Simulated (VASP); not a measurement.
```cif
data_structure
_symmetry_space_group_name_H-M 'P 1'
_symmetry_Int_Tables_number 1
_cell_length_a 4.0600
_cell_length_b 4.0600
_cell_length_c 4.0600
_cell_angle_alpha 90.000
_cell_angle_beta 90.000
_cell_angle_gamma 90.000
_cell_volume 66.92
loop_
_atom_site_label
_atom_site_type_symbol
_atom_site_fract_x
_atom_site_fract_y
_atom_site_fract_z
_atom_site_occupancy
W1 W 0.00000 0.00000 0.00000 1
W2 W 0.50000 0.50000 0.00000 1
W3 W 0.50000 0.00000 0.50000 1
W4 W 0.00000 0.50000 0.50000 1
```

Space group Fm-3m; computed pressure about −4 GPa in this cell.

All numbers below come from Kohn-Sham DFT of a periodic cell, PBE, VASP PAW PBE potentials, recommended in VASP 6.6.1.

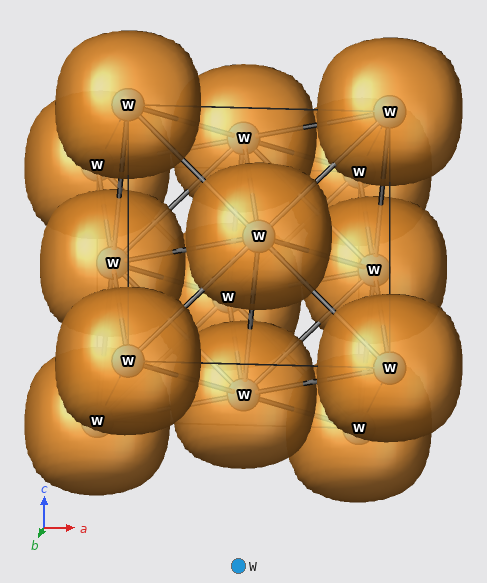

W. Isosurface of the valence electron density at 0.4 e/Å³ (orange), seen at an oblique angle. Sticks mark near contacts.

The density is the valence pseudo-density of a PAW calculation; it isn't the true density close to the nuclei.

### How is the density connected at this value?

At this value the density breaks into separate islands; it holds about 80 % of the electrons treated as valence. It bridges none of the near contacts. It is pinched off along the shortest W–W (2.87 Å) contacts. On the grid the lowest density along these lines, outside the cores, is 0.34 e/Å³ (W–W, 2.87 Å).

Time and hardware: the PBE single point behind this took 5.4 s of wall time on one MPI rank of Intel Xeon 6975P-C (Granite Rapids). The command was `mpirun -np 1 vasp_std > vasp.out`. The host was shared with other jobs, which can slow a run.
